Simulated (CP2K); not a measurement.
## Energy of MnAu along an even scaling of the cell

System: MnAu (2 atoms in the cell).
Method: Kohn-Sham DFT of a periodic cell, PBEsol, GTH-PBE with UZH-TZVP basis (short-range sets on d metals), spin-polarised (CP2K 2026.2).

The 6 runs differ only in the geometry, by an even scaling of the cell at fixed fractional positions. The structure derives from a Materials Project entry.

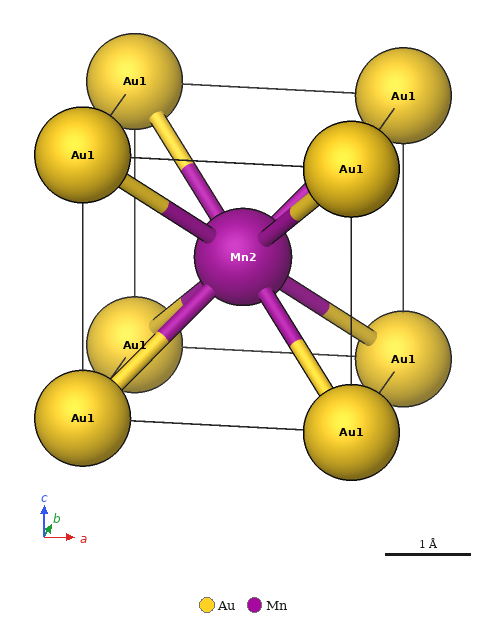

Figure 1. The structure of run 4 (ball-and-stick view of the cell of the calculation, seen slightly off an axis; atoms are numbered from 1 in the order of the input). An atom can appear more than once, as a periodic image.

**Input of run 4**
```
&GLOBAL
  PROJECT mnau_eos
  RUN_TYPE ENERGY_FORCE
  PRINT_LEVEL LOW
&END GLOBAL
&FORCE_EVAL
  METHOD QS
  STRESS_TENSOR ANALYTICAL
  &DFT
    BASIS_SET_FILE_NAME BASIS_MOLOPT_UCL
    POTENTIAL_FILE_NAME GTH_POTENTIALS
    UKS T
    MULTIPLICITY 5
    WFN_RESTART_FILE_NAME previous-RESTART.kp
    &MGRID
      CUTOFF 500
      REL_CUTOFF 60
      NGRIDS 4
    &END MGRID
    &QS
      METHOD GPW
      EPS_DEFAULT 1.0E-10
    &END QS
    &KPOINTS
      SCHEME MONKHORST-PACK 8 8 8
      GAMMA_CENTERED T
      SYMMETRY T
      SYMMETRY_BACKEND SPGLIB
    &END KPOINTS
    &SCF
      SCF_GUESS RESTART
      EPS_SCF 1.0E-6
      MAX_SCF 150
      ADDED_MOS 16 20
      CHOLESKY OFF
      EPS_EIGVAL 1.0E-7
      &DIAGONALIZATION ON
        ALGORITHM STANDARD
      &END DIAGONALIZATION
      &MIXING ON
        METHOD PULAY_MIXING
        ALPHA 0.4
        BETA 1.5
        NBUFFER 6
      &END MIXING
      &SMEAR ON
        METHOD FERMI_DIRAC
        ELECTRONIC_TEMPERATURE 580.23
      &END SMEAR
    &END SCF
    &XC
      &XC_FUNCTIONAL
        &PBE
          PARAMETRIZATION PBESOL
        &END PBE
      &END XC_FUNCTIONAL
    &END XC
    &PRINT
      &KPOINTS ON
      &END KPOINTS
      &MULLIKEN ON
      &END MULLIKEN
      &MO ON
        ENERGIES T
        OCCUPATION_NUMBERS T
        &EACH
          QS_SCF 0
        &END EACH
        ADD_LAST NUMERIC
      &END MO
    &END PRINT
  &END DFT
  &SUBSYS
    &CELL
      ABC 3.2290021200 3.2290021200 3.2290021200
      ALPHA_BETA_GAMMA 90.0000000000 90.0000000000 90.0000000000
      PERIODIC XYZ
    &END CELL
    &COORD
      SCALED
      Au  0.0000000000 0.0000000000 0.0000000000
      Mn  0.5000000000 0.5000000000 0.5000000000
    &END COORD
    &KIND Au
      BASIS_SET TZVP-MOLOPT-SR-GTH-q11
      POTENTIAL GTH-PBE-q11
    &END KIND
    &KIND Mn
      BASIS_SET TZVP-MOLOPT-SR-GTH-q15
      POTENTIAL GTH-PBE-q15
      MAGNETIZATION 4.0
    &END KIND
    &PRINT
      &ATOMIC_COORDINATES ON
      &END ATOMIC_COORDINATES
      &CELL ON
      &END CELL
    &END PRINT
  &END SUBSYS
  &PRINT
    &FORCES ON
    &END FORCES
    &STRESS_TENSOR ON
    &END STRESS_TENSOR
  &END PRINT
&END FORCE_EVAL
```

Command:
```bash
OMP_NUM_THREADS=1 cp2k.psmp -i mnau_eos.inp -o mnau_eos.out
```

Run 5 differs from it as follows:
```diff
-      ABC 3.2290021200 3.2290021200 3.2290021200
+      ABC 3.2499702538 3.2499702538 3.2499702538
```

**Results, with one run withheld**

```csv
run,volume per atom (Å³),"free energy per atom, from the lowest run given (meV)",pressure (GPa)
1,15.513,12.98,6.08
2,15.843,3.61,3.08
3,16.173,0.00,0.48
4,16.834,7.58,−4.08
5,17.164,?,?
6,17.494,32.82,−8.04
```

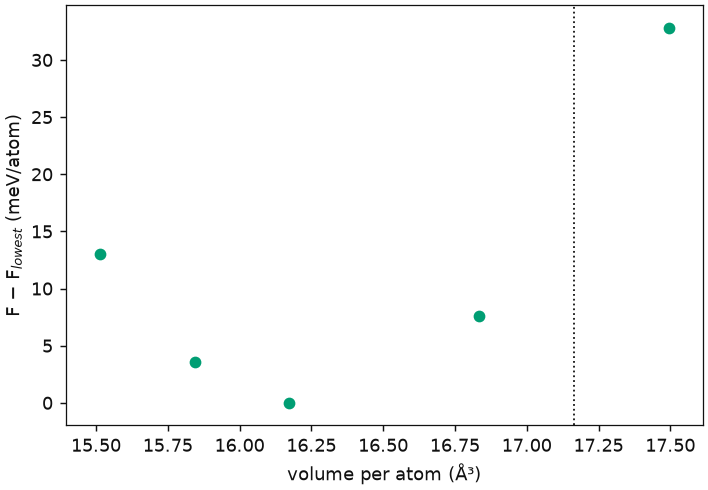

Figure 2. Free energy per atom of the runs given; the dotted line marks run 5.

Fit the runs given and predict run 5.

A cubic polynomial in V^(−2/3) (the Birch–Murnaghan form), fitted to the 5 runs given, misses them by at most 0.05 meV per atom. With x = V^(−2/3) − 0.15526 Å⁻², it reads F = 0.084101 − 752.56 x + 5.7128e+05 x² − 1.8713e+06 x³ (meV per atom). At run 5 it gives 18.19 meV per atom, and the run itself gives 18.16. The slope of the fit gives a pressure −dF/dV of −6.15 GPa there, and the run prints −6.16 GPa. The fit has its minimum at 16.242 Å³ per atom, where V d²F/dV² gives 121 GPa: the bulk modulus at this level, since symmetry fixes the shape and the positions.

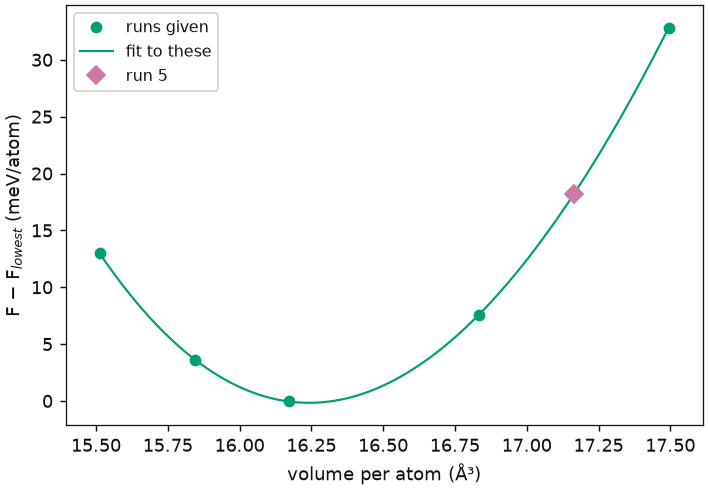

Figure 3. The fit and the withheld run.

**Some lines of the output (run 5)**
```
[...]
 CELL| Volume [angstrom^3]:                                            34.327182
 CELL_REF| Volume [angstrom^3]:                                        34.327182
                        Smear method:                                FERMI_DIRAC
  Step     Update method      Time    Convergence         Total energy    Change
  Fermi energy:                                                 0.36721624409483
  Total energy:                                              -137.17830569825395
  Total energy (extrapolated to T->0):                       -137.17813489756213
 MO| E(Fermi):            0.367216 a.u.          9.992462 eV
```

Notes: Spin–orbit coupling is left out, which matters for Au.

Run times: 6 timed runs behind this (PBEsol single point; inputs of 2 atoms) needed 69 to 85 s of wall time each (median 76 s), on one thread of Arm Neoverse V2. The hosts were shared, so the times are rough.
